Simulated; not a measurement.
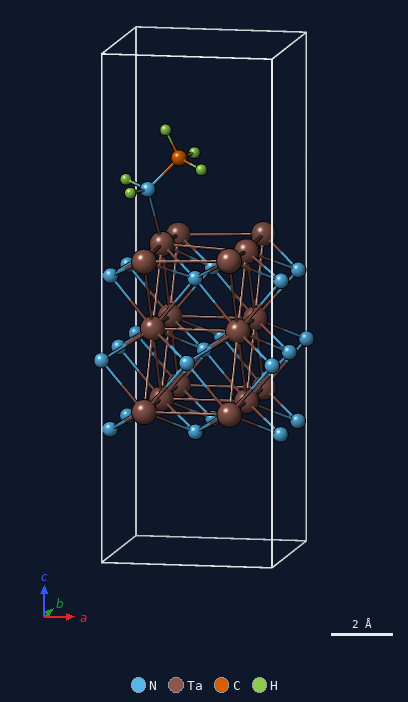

Figure 1. The structure as given in the input (ball-and-stick view of the cell of the calculation, with the vacuum cut short, seen slightly off an axis). An atom can appear more than once, as a periodic image.

# Single-point calculation, with input and output: Ta$_{12}$H$_{5}$CN$_{13}$ (part 1 of 2)

System: Ta$_{12}$H$_{5}$CN$_{13}$ (slab, 31 atoms in the cell).
Method: DFT PBE+D3(BJ), scalar-relativistic, plane waves, PAW, no spin polarisation.

The structure derives from an entry of the Crystallography Open Database. It belongs to a series of runs on one base structure; here: the whole at its places in the relaxed adsorbed structure. Figures and captions count atoms from 1; the log counts them from 0 in places.

The program's output:
```
Engine: dft, x86_64-unknown-linux-gnu
Pseudopotentials: kind: paw
Pseudopotential: N, paw, valence charge 5, recommended cutoff 420 eV (normal), N.paw
Pseudopotential: Ta, paw, valence charge 13, recommended cutoff 420 eV (normal), Ta.paw
Pseudopotential: C, paw, valence charge 4, recommended cutoff 420 eV (normal), C.paw
Pseudopotential: H, paw, valence charge 1, recommended cutoff 420 eV (normal), H.paw
Functional definition: PBE
  parameter kappa = 0.804
  parameter beta = 0.06672455060314922
  exchange = pbe_x(kappa = kappa, mu = beta*pi^2/3)
  correlation = pbe_c(beta = beta)
Crystal: 31 atoms, lattice volume = 881.852 Å³
Basis set: ecut = 420 eV, 17251 PW (Γ), exchange–correlation on 80×80×360 points (8 copies of the dense FFT grid, shifted against one another)
Bands: 146, of which v1, the nominal top of the filled ones, is band 115 counted from 1 (114 counted from 0)
Symmetry: 1 space group operations
Space group: P1 (ITA 1), of the structure as read, at distance tolerance 9.6e-5 Å
k-points: 5 of 9 (time reversal used)
Non-local potential: N, projectors of the file, l = 0: 2, l = 1: 2, l = 2: 1
Non-local potential: Ta, projectors of the file, l = 0: 3, l = 1: 2, l = 2: 2, l = 3: 1
Non-local potential: C, projectors of the file, l = 0: 2, l = 1: 2, l = 2: 1
Non-local potential: H, projectors of the file, l = 0: 2, l = 1: 1
PAW form: soft (Blöchl's): semilocal exchange-correlation on the pseudo side does not see the compensation charge
PAW one-centre angular grid: N, 110 points (default); XC on 64 Gauss nodes
PAW one-centre angular grid: Ta, 590 points (default); XC on 64 Gauss nodes
PAW one-centre angular grid: C, 110 points (default); XC on 64 Gauss nodes
PAW one-centre angular grid: H, 110 points (default); XC on 64 Gauss nodes
Initial density: superposition of atomic densities (neutral atoms: chi_scale 0, normalization atom), corrected by the library's trained network
Initial wavefunctions: pseudopotential atomic-orbital guess
Functional: x = pbe(κ = 0.804, μ = 0.2195149727645171), c = pbe(β = 0.06672455060314922)
SCF iter   1: F=—  HF=-124535.037754 eV  |F-HF|=—  |Δ(HF+E_count)|=         —  Δρ=8.85e-3  dr2=1.24e1  ethr=1.77e-3  p=0.242 e·Å  D=4.96e-2 V/Å  ΔV_dip=-1.30 eV  dr2_dipole=4.96e0  V_vac-E_F(+/−)=4.27/5.56 eV  ⟨swp⟩=8.4  Hψ=3819  notcnv=0  defer=20
efield: sawtooth ramp at fractional position 0.9789 (placed from the atoms, in the widest stretch of the axis that holds none; the zero of the levels goes with the place), width 0.0400; the density the first Hamiltonian is built on has a dipole p = 0.242 e·Å; the dipole correction subtracts the counter field D = 4.96e-2 V/Å, which shifts the + side's vacuum level by -1.30 eV against the − side's; the planar-averaged density in the ramp window peaks in size at 4.3e-5 e/Å³
preconditioner: auto → LDOS  [metal: Δε(μ)=0.053 eV  Ē_g=9.394 eV  σ=0.100 eV  W_gap=0.29  n_scr=136 (ndim 8)  ℏωp=14.5 eV  f_vac=0.591  D(μ)=6.36/eV (n_scr^D=20)  β→1.0]
SCF iter   2: F=—  HF=-124545.474662 eV  |F-HF|=—  |Δ(HF+E_count)|=    1.04e1  Δρ=6.21e-2  dr2=5.66e2  ethr=1.77e-3  p=1.283 e·Å  D=2.63e-1 V/Å  ΔV_dip=-6.88 eV  dr2_dipole=2.05e2  V_vac-E_F(+/−)=1.51/8.39 eV  ⟨swp⟩=4.0  Hψ=1217  notcnv=0  defer=112  recentre
SCF iter   3: F=—  HF=-124534.824393 eV  |F-HF|=—  |Δ(HF+E_count)|=    1.07e1  Δρ=7.43e-3  dr2=9.05e0  ethr=1.77e-3  p=0.330 e·Å  D=6.77e-2 V/Å  ΔV_dip=-1.77 eV  dr2_dipole=3.56e0  V_vac-E_F(+/−)=3.97/5.73 eV  ⟨swp⟩=3.0  Hψ=1190  notcnv=0  defer=45
SCF iter   4: F=—  HF=-124534.507955 eV  |F-HF|=—  |Δ(HF+E_count)|=   3.16e-1  Δρ=4.11e-3  dr2=1.68e0  ethr=1.77e-3  p=0.478 e·Å  D=9.80e-2 V/Å  ΔV_dip=-2.56 eV  dr2_dipole=7.00e-1  V_vac-E_F(+/−)=3.52/6.08 eV  ⟨swp⟩=1.0  Hψ=840  notcnv=0  defer=87
SCF iter   5: F=—  HF=-124534.432238 eV  |F-HF|=—  |Δ(HF+E_count)|=   7.57e-2  Δρ=1.63e-3  dr2=6.86e-2  ethr=7.31e-4  p=0.638 e·Å  D=1.31e-1 V/Å  ΔV_dip=-3.42 eV  dr2_dipole=1.89e-2  V_vac-E_F(+/−)=2.96/6.38 eV  ⟨swp⟩=2.4  Hψ=714  notcnv=0  defer=107
SCF iter   6: F=—  HF=-124534.428685 eV  |F-HF|=—  |Δ(HF+E_count)|=   3.55e-3  Δρ=6.71e-4  dr2=2.80e-2  ethr=2.98e-5  p=0.633 e·Å  D=1.30e-1 V/Å  ΔV_dip=-3.40 eV  dr2_dipole=9.23e-3  V_vac-E_F(+/−)=2.98/6.37 eV  ⟨swp⟩=2.4  Hψ=1074  notcnv=0  defer=113
SCF iter   7: F=—  HF=-124534.428403 eV  |F-HF|=—  |Δ(HF+E_count)|=   2.82e-4  Δρ=2.74e-4  dr2=2.58e-3  ethr=1.22e-5  p=0.624 e·Å  D=1.28e-1 V/Å  ΔV_dip=-3.35 eV  dr2_dipole=5.52e-4  V_vac-E_F(+/−)=3.01/6.35 eV  ⟨swp⟩=2.0  Hψ=656  notcnv=0  defer=113
SCF iter   8: F=—  HF=-124534.428564 eV  |F-HF|=—  |Δ(HF+E_count)|=   1.62e-4  Δρ=1.23e-4  dr2=3.24e-4  ethr=1.12e-6  p=0.627 e·Å  D=1.29e-1 V/Å  ΔV_dip=-3.36 eV  dr2_dipole=2.52e-5  V_vac-E_F(+/−)=2.99/6.35 eV  ⟨swp⟩=2.2  Hψ=797  notcnv=0  defer=113
SCF iter   9: F=—  HF=-124534.428628 eV  |F-HF|=—  |Δ(HF+E_count)|=   6.41e-5  Δρ=1.13e-4  dr2=6.99e-4  ethr=1.41e-7  p=0.627 e·Å  D=1.29e-1 V/Å  ΔV_dip=-3.36 eV  dr2_dipole=2.38e-4  V_vac-E_F(+/−)=2.99/6.35 eV  ⟨swp⟩=2.0  Hψ=948  notcnv=0  defer=113  recentre
SCF iter  10: F=—  HF=-124534.428589 eV  |F-HF|=—  |Δ(HF+E_count)|=   3.91e-5  Δρ=2.78e-5  dr2=3.77e-5  ethr=1.41e-7  p=0.626 e·Å  D=1.28e-1 V/Å  ΔV_dip=-3.36 eV  dr2_dipole=1.02e-5  V_vac-E_F(+/−)=2.99/6.35 eV  ⟨swp⟩=2.0  Hψ=875  notcnv=0  defer=113
SCF iter  11: F=—  HF=-124534.428262 eV  |F-HF|=—  |Δ(HF+E_count)|=   3.28e-4  Δρ=1.30e-5  dr2=3.41e-6  ethr=1.64e-8  p=0.626 e·Å  D=1.28e-1 V/Å  ΔV_dip=-3.35 eV  dr2_dipole=2.19e-8  V_vac-E_F(+/−)=2.99/6.35 eV  ⟨swp⟩=2.4  Hψ=950  notcnv=0  defer=113
SCF iter  12: F=—  HF=-124534.428262 eV  |F-HF|=—  |Δ(HF+E_count)|=   4.67e-8  Δρ=5.33e-6  dr2=3.36e-7  ethr=1.48e-9  p=0.626 e·Å  D=1.28e-1 V/Å  ΔV_dip=-3.35 eV  dr2_dipole=1.38e-8  V_vac-E_F(+/−)=2.99/6.35 eV  ⟨swp⟩=2.6  Hψ=1023  notcnv=0  defer=113
SCF iter  13: F=-124534.428262 eV  HF=-124534.428262 eV  |F-HF|=1.93e-7  |Δ(HF+E_count)|=   1.95e-7  Δρ=2.26e-6  dr2=5.13e-8  ethr=4.35e-11  p=0.626 e·Å  D=1.28e-1 V/Å  ΔV_dip=-3.35 eV  dr2_dipole=7.86e-10  V_vac-E_F(+/−)=2.99/6.35 eV  ⟨swp⟩=25.0  Hψ=5193  notcnv=0
SCF 1 converged in 13 iterations: F = -124534.428262 eV  dr2 = 5.13e-8
  greatest PAW one-centre occupation: 0.999 electrons in one spin orbital (limit 2), on the Ta atom at site 12 (counted from 0), in its partial waves of l = 0
```

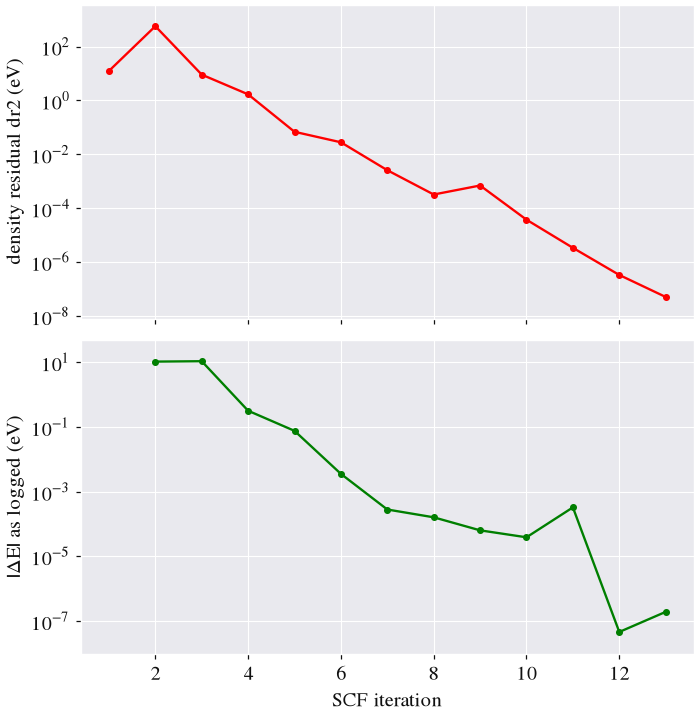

Figure 2. Convergence of the self-consistent field: density residual dr2 and size of the energy change against the SCF iteration. The residual falls unevenly and jumps up by a factor of two or more 2 times on the way down.

```
SCF converged after 13 iterations
Free energy (F): -124534.428262 eV
Harris-Foulkes:  -124534.428262 eV  (|F-HF|=1.93e-7)
Internal energy: -124534.397068 eV  (E = F + TS)
E sigma→0 (E₀):  -124534.412665 eV
Entropy (-TS):   -0.031194 eV (-1.006 meV/atom)
Fermi energy:    3.057253 eV
Dipole field:    D = 0.128341 V/Å  (p = 0.625457 e·Å, saw-weighted, corrected)
Work function:   Φ+ = 2.9915 eV   Φ− = 6.3453 eV
Levels:          The Fermi level and band energies are counted from a zero that moves with the ramp; work functions are not
--- Per-component energies (eV) ---
  E_band       = -4294.894993
  E_kinetic    = 6241.543330
  E_local      = -291323.239571  (includes V_loc(G=0)·N_el)
  E_nonlocal   = 797.114077
  E_hartree    = 142557.984460
  E_xc         = -3494.520968
  E_vxc        = -3557.803428  (∫ρ·V_xc dr)
  E_paw        = -102514.521486  (= ΣΔE_a)
  E_vpaw       = -1614.031016  (= ΣTr[D̂ρ^β])
  E_aug_tail   = -0.004075  (compensation charges beyond the density's cutoff)
  E_efield     = 0.040136  (sawtooth field / dipole correction)
  E_vefield    = 45.496963  (∫n·V_field dr)
  E_ewald      = 123209.474461
  E_disp       = -8.267431  (pairwise vdW)
  E_smearing   = -0.031194  (= −TS)
  E_closure    = -0.000000  (closes the sum)
  Σ components = -124534.428262   (vs F -124534.428262, Δ=0.00e0)
--- Forces (eV/Å), atoms counted from 1 ---
  atom   1  N     -0.01281899     0.01449112     2.97499786
  atom   2  N      0.01064756     0.01061130     3.00336624
  atom   3  N      0.01604691     0.01510910     2.97735189
  atom   4  N     -0.01287591     0.00779247     3.00136361
  atom   5  Ta     0.00982070     0.03919568    -3.41348269
  atom   6  Ta     0.00123768    -0.08418141    -3.28253184
  atom   7  Ta    -0.00642511     0.02248524    -3.25303389
  atom   8  Ta    -0.00247285    -0.06839483    -3.41681820
  atom   9  N      0.02028619    -0.08084839     0.35341616
  atom  10  N      0.01142115     0.09801695     0.37355941
  atom  11  N     -0.02046110    -0.07825689     0.35779463
  atom  12  N     -0.01722118     0.10636560     0.36200194
  atom  13  Ta     0.00498011    -0.00128137    -0.02096630
  atom  14  Ta     0.00076458     0.00289850     0.00018667
  atom  15  Ta    -0.00348820     0.00010739     0.00829715
  atom  16  Ta    -0.00001848     0.00209141     0.00639439
  atom  17  N     -0.00257112    -0.00289640    -0.00362720
  atom  18  N      0.00037689     0.00325031    -0.00186541
  atom  19  N      0.00276312     0.00277299     0.00812844
  atom  20  N     -0.00338182    -0.00354371    -0.00277057
  atom  21  Ta     0.00153081    -0.00860197     0.00656879
  atom  22  Ta    -0.00774254     0.00569668     0.00167740
  atom  23  Ta     0.00827601    -0.00006948    -0.01339238
  atom  24  Ta    -0.00108913    -0.00197546    -0.02434566
  atom  25  C     -0.00726889     0.01054887    -0.01243958
  atom  26  N     -0.00448884    -0.00882982     0.01227392
  atom  27  H     -0.00601535    -0.02427220    -0.00111377
  atom  28  H     -0.02007003     0.00937800     0.00089982
  atom  29  H      0.00308314     0.00081130     0.00339749
  atom  30  H      0.02339025    -0.00764522    -0.00202426
  atom  31  H      0.01380190     0.01916485    -0.00329769
  max |Σ_I F_I| component: 3.36e-5 eV/Å
--- Band table (eV; the first three rows and the last of 5) ---
  k-point 0: bands = ["-65.3535", "-65.2929", "-65.2520", "-65.1764", "-65.0870", "-65.0381", "-65.0277", "-64.9752", "-64.9672", "-64.9379", "-64.9247", "-64.8907", "-32.4416", "-32.3799", "-32.2281", "-32.2168", "-32.2017", "-32.1933", "-32.1268", "-32.0975", "-32.0377", "-31.9913", "-31.9139", "-31.8320", "-31.8274", "-31.8017", "-31.7852", "-31.6907", "-31.6881", "-31.6324", "-31.5918", "-31.5479", "-31.5279", "-31.5188", "-31.4764", "-31.4565", "-31.4399", "-31.3892", "-31.3663", "-31.3624", "-31.3226", "-31.2875", "-31.2833", "-31.2379", "-31.0834", "-31.0389", "-31.0177", "-30.9552", "-16.6767", "-13.9935", "-12.9316", "-12.6655", "-12.3875", "-12.3425", "-12.2667", "-12.0286", "-11.9520", "-10.9899", "-10.6171", "-10.1825", "-9.6534", "-9.5923", "-6.7407", "-5.5749", "-5.4367", "-4.7770", "-4.6517", "-4.5460", "-4.3776", "-4.2064", "-3.8935", "-3.7356", "-3.6936", "-3.4533", "-3.1412", "-3.0767", "-2.7486", "-2.5209", "-2.4399", "-2.2331", "-2.0231", "-1.9993", "-1.8926", "-1.8373", "-1.6422", "-1.4618", "-1.2943", "-1.1331", "-1.0794", "-1.0334", "-0.9205", "-0.6110", "-0.4277", "-0.3275", "-0.3030", "-0.2416", "-0.1539", "0.0398", "0.2947", "0.3678", "0.4326", "0.6482", "1.1447", "1.3950", "1.6953", "1.8214", "1.9168", "2.0659", "2.1300", "2.2492", "2.3930", "2.3955", "2.5304", "3.0400", "3.2788", "3.3853", "3.9554", "4.1628", "4.2368", "4.2739", "4.6973", "5.2594", "5.3910", "5.5920", "5.6261", "5.9394", "6.0808", "6.2419", "6.3083", "6.3418", "6.3787", "6.4848", "6.5552", "6.6930", "6.7441", "6.8063", "6.8158", "6.8227", "6.9306", "7.0186", "7.1468", "7.2185", "7.3241", "7.4047", "7.5033", "7.5374"]
```

The PBE+D3(BJ) single point behind this (31 atoms in its input) took 16 s on 4 threads of Intel Xeon Platinum 8488C (Sapphire Rapids), with a peak memory of 2.5 GiB. Command: `dft run input.yaml --threads 4 --pin off --max-ram 10240MiB --backend cpu --events-out ev --progress --plain --runs-dir out`. The host was shared, and the program was a development build.
